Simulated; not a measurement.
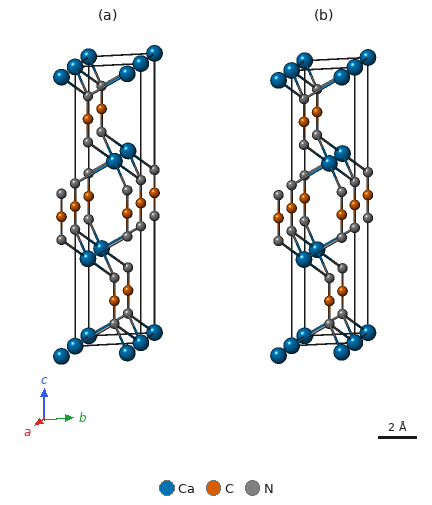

Left: crystalline CaCN₂ (set up in R-3m). Right: the same structure after one change, at the same scale. Style: ball-and-stick. Shown: the conventional cell (3 times the calculation's cell), repeated 2 × 1 × 1 with one cell outlined, slightly off an axis. Lengths and directions refer to the drawn axes.

Computed with DFT PBE+D3(BJ), scalar-relativistic, plane waves, PAW. (plane-wave cutoff 420 eV; k-point mesh 9 × 9 × 9; occupations gaussian; smearing width 0.02 eV; no spin polarisation)

> What distinguishes the right structure from the left one?

The volume is changed by −9.0 %. The cell's shape and the atoms are relaxed at that volume.

> What does the change do?

The volume changes by −9.0 %, with a = b 3.681 → 3.537 Å (−3.9 %), c 14.959 → 14.744 Å (−1.4 %). The largest moves relative to the cell, 0.010 Å, are those of N atoms. Ca and C stay in place. Some distances before and after: Ca–N 2.469 → 2.384 Å, C–N 1.235 → 1.227 Å. The space group stays R-3m (No. 166). The energy rises by 24.0 meV per atom. The pressure goes from 0.0 to 6.5 GPa. The gap on the k-mesh goes from 3.71 to 3.83 eV.

Wall time of the runs with 4 atoms in the input: PBE+D3(BJ) fixed-volume relaxation, 15 s; PBE+D3(BJ) cell relaxation, 16 s. They ran on one thread of Arm Neoverse V2. The times give a sense of scale, and aren't a controlled comparison. The hosts were shared, and the program was a development build.
